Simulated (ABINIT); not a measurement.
## Geometry relaxation, with input and output: SnSe (part 1 of 3)

- system: SnSe (Fm-3m, 2 atoms in the cell)
- method: Kohn-Sham DFT of a periodic cell, LDA, PseudoDojo NC SR LDA v0.4.1 standard, no spin polarisation (ABINIT 10.8.3)

The structure derives from an entry of the Crystallography Open Database.

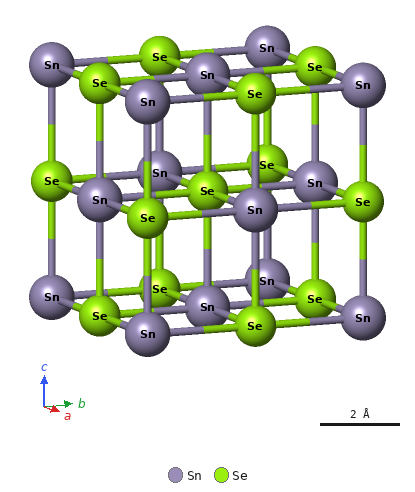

*The starting structure (ball-and-stick view of the cell 4 times as large as that of the calculation, set on its symmetry axes, seen slightly off an axis).*

Near neighbours in the crystal (not all of them lie inside the picture): Sn has 6 Se at 3.01 Å; Se has 6 Sn at 3.01 Å.

Input
```
pp_dirpath "./"
pseudos "Sn.upf, Se.upf"

acell 8.044153707 8.044153707 8.044153707
rprim
     0.0000000000     0.7071067812     0.7071067812
     0.7071067812     0.0000000000     0.7071067812
     0.7071067812     0.7071067812     0.0000000000
ntypat 2
znucl 50 34
natom 2
typat 1 2
chkprim 0
chksymtnons 0
tolsym 1.0e-6
xred
            0.0            0.0            0.0
            1/2            1/2            1/2

ecut 43.0
ecutsm 0.5

kptopt 1
ngkpt 6 6 6
nshiftk 1
shiftk 0.0 0.0 0.0

ixc 7

nband 19
occopt 3
tsmear 0.00183747

nstep 80
tolvrs 1.0e-12

iomode 3
prteig 0
prtebands 0
prtwf 0
prtden 0

ionmov 2
optcell 2
ntime 50
tolmxf 2.0e-5
dilatmx 1.08
```

Command:
```bash
abinit run.abi > log 2>&1
```

The program's output
```
.Version 10.8.3 of ABINIT
 Symmetries : space group Fm -3 m (#225); Bravais cF (face-center cubic)
================================================================================
 Values of the parameters that define the memory need of the present run
     intxc =       0    ionmov =       2      iscf =       7    lmnmax =       6
     lnmax =       6     mgfft =      54  mpssoang =       3    mqgrid =    3001
     natom =       2  nloc_mem =       1    nspden =       1   nspinor =       1
    nsppol =       1      nsym =      48    n1xccc =    2501    ntypat =       2
    occopt =       3   xclevel =       1
       mpw =        6253          nfft =      157464          nkpt =          16
================================================================================
================================================================================

--------------------------------------------------------------------------------
------------- Echo of variables that govern the present computation ------------
--------------------------------------------------------------------------------
 -outvars: echo values of preprocessed input variables --------
            acell      8.0441537070E+00  8.0441537070E+00  8.0441537070E+00 Bohr
              amu      1.18710000E+02  7.89600000E+01
          chkprim           0
      chksymtnons           0
          dilatmx      1.08000000E+00
             ecut      4.30000000E+01 Hartree
           ecutsm      5.00000000E-01 Hartree
           ionmov           2
              ixc           7
         kptrlatt        6    0    0      0    6    0      0    0    6
          kptrlen      4.82649222E+01
            natom           2
            nband          19
            ngfft          54      54      54
             nkpt          16
            nstep          80
             nsym          48
            ntime          50
           ntypat           2
           occopt           3
          optcell           2
           prtden           0
        prtebands           0
           prteig           0
            prtwf           0
            rprim      0.0000000000E+00  7.0710678120E-01  7.0710678120E-01
                       7.0710678120E-01  0.0000000000E+00  7.0710678120E-01
                       7.0710678120E-01  7.0710678120E-01  0.0000000000E+00
          spgroup         225
           tolmxf      2.00000000E-05
           tolsym      1.00000000E-06
           tolvrs      1.00000000E-12
           tsmear      1.83747000E-03 Hartree
            typat      1  2
           xangst      0.0000000000E+00  0.0000000000E+00  0.0000000000E+00
                       3.0099999980E+00  3.0099999980E+00  3.0099999980E+00
            xcart      0.0000000000E+00  0.0000000000E+00  0.0000000000E+00
                       5.6880756352E+00  5.6880756352E+00  5.6880756352E+00
             xred      0.0000000000E+00  0.0000000000E+00  0.0000000000E+00
                       5.0000000000E-01  5.0000000000E-01  5.0000000000E-01
            znucl       50.00000   34.00000

================================================================================

 chkinp: Checking input parameters for consistency.

================================================================================
== DATASET  1 ==================================================================

--- !DatasetInfo
iteration_state: {dtset: 1, }
dimensions: {natom: 2, nkpt: 16, mband: 19, nsppol: 1, nspinor: 1, nspden: 1, mpw: 6253, }
cutoff_energies: {ecut:  43.0, pawecutdg:  -1.0, }
electrons: {nelect:   3.00000000E+01, charge:   0.00000000E+00, occopt:   3.00000000E+00, tsmear:   1.83747000E-03, }
meta: {optdriver: 0, ionmov: 2, optcell: 2, iscf: 7, paral_kgb: 0, }
...

 Exchange-correlation functional for the present dataset will be:
  LDA: Perdew-Wang 92 LSD fit to Ceperley-Alder data - ixc=7
  J.P.Perdew and Y.Wang, PRB 45, 13244 (1992)

 Real(R)+Recip(G) space primitive vectors, cartesian coordinates (Bohr,Bohr^-1):
 R(1)=  0.0000000  5.6880756  5.6880756  G(1)= -0.0879032  0.0879032  0.0879032
 R(2)=  5.6880756  0.0000000  5.6880756  G(2)=  0.0879032 -0.0879032  0.0879032
 R(3)=  5.6880756  5.6880756  0.0000000  G(3)=  0.0879032  0.0879032 -0.0879032
 Unit cell volume ucvol=  3.6806632E+02 bohr^3
 Angles (23,13,12)=  6.00000000E+01  6.00000000E+01  6.00000000E+01 degrees

 getcut: wavevector=  0.0000  0.0000  0.0000  ngfft=  54  54  54
         ecut(hartree)=     50.155   => boxcut(ratio)=   2.10639

--- Pseudopotential description ------------------------------------------------
- pspini: atom type   1  psp file is ./Sn.upf
  50.00000  14.00000  180309                  znucl, zion, pspdat
12 -1012 2 -1 1608                            pspcod,pspxc,lmax,lloc,mmax
     nproj     2     2     2

- pspini: atom type   2  psp file is ./Se.upf
  34.00000  16.00000  180309                  znucl, zion, pspdat
12 -1012 2 -1 1198                            pspcod,pspxc,lmax,lloc,mmax
     nproj     2     2     2

   1.82573548E+03                                ecore*ucvol(ha*bohr**3)
--------------------------------------------------------------------------------

================================================================================

=== [ionmov= 2] Broyden-Fletcher-Goldfarb-Shanno method (forces)
================================================================================

--- Iteration: ( 1/50) Internal Cycle: (1/1)
--------------------------------------------------------------------------------

---SELF-CONSISTENT-FIELD CONVERGENCE--------------------------------------------

--- !BeginCycle
iteration_state: {dtset: 1, itime: 1, icycle: 1, }
solver: {iscf: 7, nstep: 80, nline: 4, wfoptalg: 0, }
tolerances: {tolvrs: 1.00E-12, }
...

     iter   Etot(hartree)      deltaE(h)  residm     vres2
 ETOT  1  -198.97545258420    -1.990E+02 9.864E-01 1.164E+02
 ETOT  2  -199.78937092848    -8.139E-01 4.045E-02 2.090E+01
 ETOT  3  -199.79166199271    -2.291E-03 1.888E-03 5.359E-01
 ETOT  4  -199.79170339919    -4.141E-05 1.141E-03 6.730E-02
 ETOT  5  -199.79171066994    -7.271E-06 7.395E-04 9.443E-03
 ETOT  6  -199.79171142008    -7.501E-07 4.762E-04 3.363E-04
 ETOT  7  -199.79171145065    -3.057E-08 2.547E-04 3.175E-05
 ETOT  8  -199.79171145361    -2.969E-09 1.476E-04 8.542E-07
 ETOT  9  -199.79171145369    -7.475E-11 9.242E-05 5.729E-10
 ETOT 10  -199.79171145370    -7.674E-12 4.183E-05 1.304E-12
 ETOT 11  -199.79171145368     1.813E-11 5.497E-05 2.822E-14

 At SCF step   11       vres2   =  2.82E-14 < tolvrs=  1.00E-12 =>converged.

 Cartesian components of stress tensor (hartree/bohr^3)
  sigma(1 1)=  1.24765222E-04  sigma(3 2)=  0.00000000E+00
  sigma(2 2)=  1.24765222E-04  sigma(3 1)=  0.00000000E+00
  sigma(3 3)=  1.24765222E-04  sigma(2 1)=  0.00000000E+00

--- !ResultsGS
iteration_state: {dtset: 1, itime: 1, icycle: 1, }
comment   : Summary of ground state results
lattice_vectors:
- [  0.0000000,   5.6880756,   5.6880756, ]
- [  5.6880756,   0.0000000,   5.6880756, ]
- [  5.6880756,   5.6880756,   0.0000000, ]
lattice_lengths: [   8.04415,    8.04415,    8.04415, ]
lattice_angles: [ 60.000,  60.000,  60.000, ] # degrees, (23, 13, 12)
lattice_volume:   3.6806632E+02
convergence: {deltae:  1.813E-11, res2:  2.822E-14, residm:  5.497E-05, diffor: null, }
etotal    :  -1.99791711E+02
entropy   :   0.00000000E+00
fermie    :   1.77726570E-01
cartesian_stress_tensor: # hartree/bohr^3
- [  1.24765222E-04,   0.00000000E+00,   0.00000000E+00, ]
- [  0.00000000E+00,   1.24765222E-04,   0.00000000E+00, ]
- [  0.00000000E+00,   0.00000000E+00,   1.24765222E-04, ]
pressure_GPa:  -3.6707E+00
xred      :
- [  0.0000E+00,   0.0000E+00,   0.0000E+00, Sn]
- [  5.0000E-01,   5.0000E-01,   5.0000E-01, Se]
cartesian_forces: # hartree/bohr
- [ -0.00000000E+00,  -0.00000000E+00,  -0.00000000E+00, ]
- [ -0.00000000E+00,  -0.00000000E+00,  -0.00000000E+00, ]
force_length_stats: {min:   0.00000000E+00, max:   0.00000000E+00, mean:   0.00000000E+00, }
...

 Integrated electronic density in atomic spheres:
 ------------------------------------------------
 Atom  Sphere_radius  Integrated_density
    1        2.00000         10.53611356
    2        2.00000         13.21009104

---OUTPUT-----------------------------------------------------------------------

 Cartesian coordinates (xcart) [bohr]
  0.00000000000000E+00  0.00000000000000E+00  0.00000000000000E+00
  5.68807563523482E+00  5.68807563523482E+00  5.68807563523482E+00
 Reduced coordinates (xred)
  0.00000000000000E+00  0.00000000000000E+00  0.00000000000000E+00
  5.00000000000000E-01  5.00000000000000E-01  5.00000000000000E-01
 Cartesian forces (fcart) [Ha/bohr]; max,rms= 0.00000E+00 0.00000E+00 (free atoms)
 -0.00000000000000E+00 -0.00000000000000E+00 -0.00000000000000E+00
 -0.00000000000000E+00 -0.00000000000000E+00 -0.00000000000000E+00
 Gradient of E wrt nuclear positions in reduced coordinates (gred)
  0.00000000000000E+00  0.00000000000000E+00  0.00000000000000E+00
  0.00000000000000E+00  0.00000000000000E+00  0.00000000000000E+00
 Scale of Primitive Cell (acell) [bohr]
  8.04415370700000E+00  8.04415370700000E+00  8.04415370700000E+00
 Real space primitive translations (rprimd) [bohr]
  0.00000000000000E+00  5.68807563523482E+00  5.68807563523482E+00
  5.68807563523482E+00  0.00000000000000E+00  5.68807563523482E+00
  5.68807563523482E+00  5.68807563523482E+00  0.00000000000000E+00
 Unitary Cell Volume (ucvol) [Bohr^3]=  3.68066323855860E+02
 Angles (23,13,12)= [degrees]
  6.00000000000000E+01  6.00000000000000E+01  6.00000000000000E+01
 Lengths [Bohr]
  8.04415370715304E+00  8.04415370715304E+00  8.04415370715304E+00
 Stress tensor in cartesian coordinates (strten) [Ha/bohr^3]
  1.24765222100112E-04  0.00000000000000E+00  0.00000000000000E+00
  0.00000000000000E+00  1.24765222100113E-04  0.00000000000000E+00
  0.00000000000000E+00  0.00000000000000E+00  1.24765222100108E-04
 Total energy (etotal) [Ha]= -1.99791711453678E+02

--- Iteration: ( 2/50) Internal Cycle: (1/1)
--------------------------------------------------------------------------------

---SELF-CONSISTENT-FIELD CONVERGENCE--------------------------------------------

--- !BeginCycle
iteration_state: {dtset: 1, itime: 2, icycle: 1, }
solver: {iscf: 7, nstep: 80, nline: 4, wfoptalg: 0, }
tolerances: {tolvrs: 1.00E-12, }
...

     iter   Etot(hartree)      deltaE(h)  residm     vres2
 ETOT  1  -199.78567338254    -1.998E+02 1.880E-04 8.777E+01
 ETOT  2  -199.79063427906    -4.961E-03 6.830E-05 2.332E+01
 ETOT  3  -199.79217939396    -1.545E-03 3.485E-05 2.436E-01
 ETOT  4  -199.79218930074    -9.907E-06 1.142E-05 1.033E-02
 ETOT  5  -199.79218973116    -4.304E-07 1.544E-06 5.568E-04
 ETOT  6  -199.79218977668    -4.551E-08 4.152E-06 2.437E-06
 ETOT  7  -199.79218977678    -1.056E-10 6.487E-07 1.909E-08
 ETOT  8  -199.79218977677     1.387E-11 2.223E-06 1.962E-10
 ETOT  9  -199.79218977677    -1.251E-12 3.225E-07 5.963E-12
 ETOT 10  -199.79218977678    -1.052E-11 1.168E-06 2.587E-14

 At SCF step   10       vres2   =  2.59E-14 < tolvrs=  1.00E-12 =>converged.

 Cartesian components of stress tensor (hartree/bohr^3)
  sigma(1 1)=  1.07356454E-04  sigma(3 2)=  0.00000000E+00
  sigma(2 2)=  1.07356454E-04  sigma(3 1)=  0.00000000E+00
  sigma(3 3)=  1.07356454E-04  sigma(2 1)=  0.00000000E+00

--- !ResultsGS
iteration_state: {dtset: 1, itime: 2, icycle: 1, }
comment   : Summary of ground state results
lattice_vectors:
- [  0.0000000,   5.6667854,   5.6667854, ]
- [  5.6667854,   0.0000000,   5.6667854, ]
- [  5.6667854,   5.6667854,   0.0000000, ]
lattice_lengths: [   8.01404,    8.01404,    8.01404, ]
lattice_angles: [ 60.000,  60.000,  60.000, ] # degrees, (23, 13, 12)
lattice_volume:   3.6394881E+02
convergence: {deltae: -1.052E-11, res2:  2.587E-14, residm:  1.168E-06, diffor: null, }
etotal    :  -1.99792190E+02
entropy   :   0.00000000E+00
fermie    :   1.82662801E-01
cartesian_stress_tensor: # hartree/bohr^3
- [  1.07356454E-04,   0.00000000E+00,   0.00000000E+00, ]
- [  0.00000000E+00,   1.07356454E-04,   0.00000000E+00, ]
- [  0.00000000E+00,   0.00000000E+00,   1.07356454E-04, ]
pressure_GPa:  -3.1585E+00
xred      :
- [  0.0000E+00,   0.0000E+00,   0.0000E+00, Sn]
- [  5.0000E-01,   5.0000E-01,   5.0000E-01, Se]
cartesian_forces: # hartree/bohr
- [ -0.00000000E+00,  -0.00000000E+00,  -0.00000000E+00, ]
- [ -0.00000000E+00,  -0.00000000E+00,  -0.00000000E+00, ]
force_length_stats: {min:   0.00000000E+00, max:   0.00000000E+00, mean:   0.00000000E+00, }
...

 Integrated electronic density in atomic spheres:
 ------------------------------------------------
 Atom  Sphere_radius  Integrated_density
    1        2.00000         10.54554531
    2        2.00000         13.22167488

---OUTPUT-----------------------------------------------------------------------

 Cartesian coordinates (xcart) [bohr]
  0.00000000000000E+00  0.00000000000000E+00  0.00000000000000E+00
  5.66678541463625E+00  5.66678541463625E+00  5.66678541463625E+00
 Reduced coordinates (xred)
  0.00000000000000E+00  0.00000000000000E+00  0.00000000000000E+00
  5.00000000000000E-01  5.00000000000000E-01  5.00000000000000E-01
 Cartesian forces (fcart) [Ha/bohr]; max,rms= 0.00000E+00 0.00000E+00 (free atoms)
 -0.00000000000000E+00 -0.00000000000000E+00 -0.00000000000000E+00
 -0.00000000000000E+00 -0.00000000000000E+00 -0.00000000000000E+00
 Gradient of E wrt nuclear positions in reduced coordinates (gred)
  0.00000000000000E+00  0.00000000000000E+00  0.00000000000000E+00
  0.00000000000000E+00  0.00000000000000E+00  0.00000000000000E+00
 Scale of Primitive Cell (acell) [bohr]
  8.01404478843662E+00  8.01404478843662E+00  8.01404478843662E+00
 Real space primitive translations (rprimd) [bohr]
  0.00000000000000E+00  5.66678541463625E+00  5.66678541463625E+00
  5.66678541463625E+00  0.00000000000000E+00  5.66678541463625E+00
  5.66678541463625E+00  5.66678541463625E+00  0.00000000000000E+00
 Unitary Cell Volume (ucvol) [Bohr^3]=  3.63948805180839E+02
 Angles (23,13,12)= [degrees]
  6.00000000000000E+01  6.00000000000000E+01  6.00000000000000E+01
 Lengths [Bohr]
  8.01404478843662E+00  8.01404478843662E+00  8.01404478843662E+00
 Stress tensor in cartesian coordinates (strten) [Ha/bohr^3]
  1.07356453761922E-04  0.00000000000000E+00  0.00000000000000E+00
  0.00000000000000E+00  1.07356453761923E-04  0.00000000000000E+00
  0.00000000000000E+00  0.00000000000000E+00  1.07356453761923E-04
 Total energy (etotal) [Ha]= -1.99792189776780E+02

 Difference of energy with previous step (new-old):
           Absolute (Ha)=-4.78323E-04
           Relative     =-2.39411E-06

--- Iteration: ( 3/50) Internal Cycle: (1/1)
--------------------------------------------------------------------------------

---SELF-CONSISTENT-FIELD CONVERGENCE--------------------------------------------

--- !BeginCycle
iteration_state: {dtset: 1, itime: 3, icycle: 1, }
solver: {iscf: 7, nstep: 80, nline: 4, wfoptalg: 0, }
tolerances: {tolvrs: 1.00E-12, }
...

     iter   Etot(hartree)      deltaE(h)  residm     vres2
 ETOT  1  -199.60627890275    -1.996E+02 9.730E-04 2.629E+03
 ETOT  2  -199.75395948258    -1.477E-01 1.546E-05 6.163E+02
 ETOT  3  -199.79300834906    -3.905E-02 1.043E-03 7.180E+00
 ETOT  4  -199.79334105091    -3.327E-04 1.219E-05 2.606E-01
 ETOT  5  -199.79335102561    -9.975E-06 7.647E-07 1.488E-02
 ETOT  6  -199.79335225628    -1.231E-06 1.077E-07 1.277E-04
 ETOT  7  -199.79335226249    -6.219E-09 5.538E-08 1.007E-06
 ETOT  8  -199.79335226256    -6.435E-11 7.866E-08 6.106E-09
 ETOT  9  -199.79335226256     2.871E-12 3.434E-08 7.436E-11
 ETOT 10  -199.79335226255     2.814E-12 4.941E-08 9.488E-13

 At SCF step   10       vres2   =  9.49E-13 < tolvrs=  1.00E-12 =>converged.

 Cartesian components of stress tensor (hartree/bohr^3)
  sigma(1 1)= -1.30606187E-05  sigma(3 2)=  0.00000000E+00
  sigma(2 2)= -1.30606187E-05  sigma(3 1)=  0.00000000E+00
  sigma(3 3)= -1.30606187E-05  sigma(2 1)=  0.00000000E+00
```

The LDA cell relaxation behind this (2 atoms in its input) took 4.6 min of wall time on one thread of Arm Neoverse V2. The host was shared with other jobs.
